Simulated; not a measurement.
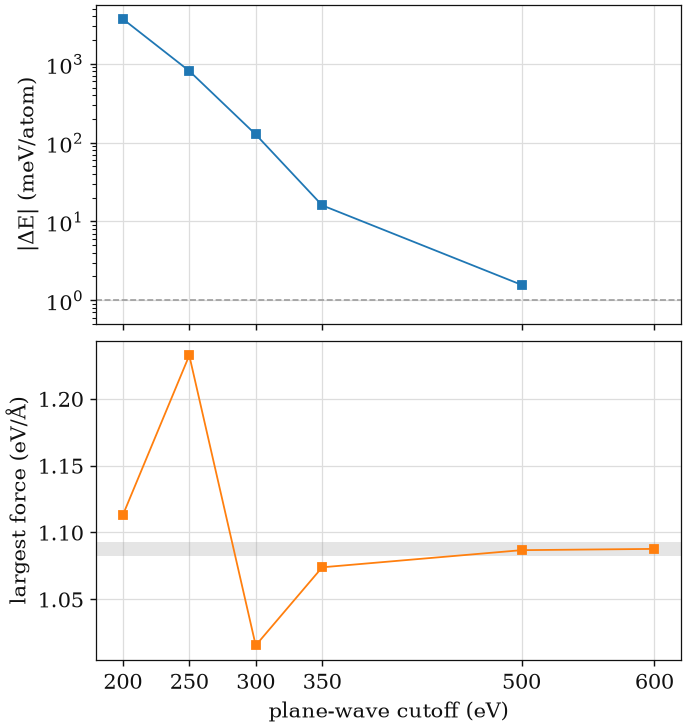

Convergence test: the plane-wave cutoff (density cutoff scaled with it) is varied and all else is held.
System: Ti$_{2}$C (P1, 3 atoms in the cell).
Method: DFT r2SCAN, scalar-relativistic, plane waves, PAW; 12×12×12 k-mesh, Gaussian smearing of 0.1 eV.
ΔE is the free energy less its value at the largest setting, 600 eV.
Dashed lines or grey bands mark the tolerance: 1 meV/atom and 0.005 eV/Å.
The atoms sit off their equilibrium sites.

What is enough for the free energy to 1 meV/atom?

Answer. The free energy at the last setting but one, 500 eV, is still more than 1 meV/atom from the largest setting's value, so the scan doesn't show it converged. It is off by 3700 meV/atom at 200 eV, 130 meV/atom at 300 eV and 1.6 meV/atom at 500 eV (always above it). The smaller bases give higher energies, which fall towards the limit as the basis grows.

How does the largest force behave (tolerance 0.005 eV/Å)?

Answer. The largest force is within 0.005 eV/Å of the largest setting's value from 500 eV on. It is 1.113 eV/Å at 200 eV, 1.232 eV/Å at 250 eV, 1.015 eV/Å at 300 eV, 1.074 eV/Å at 350 eV and 1.088 eV/Å at 600 eV.

Run times: 6 timed runs behind this (r2SCAN single point; inputs of 3 atoms) took 43 s to 2.6 min of wall time each (median 74 s), on one thread of Arm Neoverse V1. Launch command: `dft run input.yaml --threads 1 --pin off --max-ram 2560MiB --backend cpu --events-out ev --progress --plain --runs-dir out`. The hosts were shared, and the program was a development build.
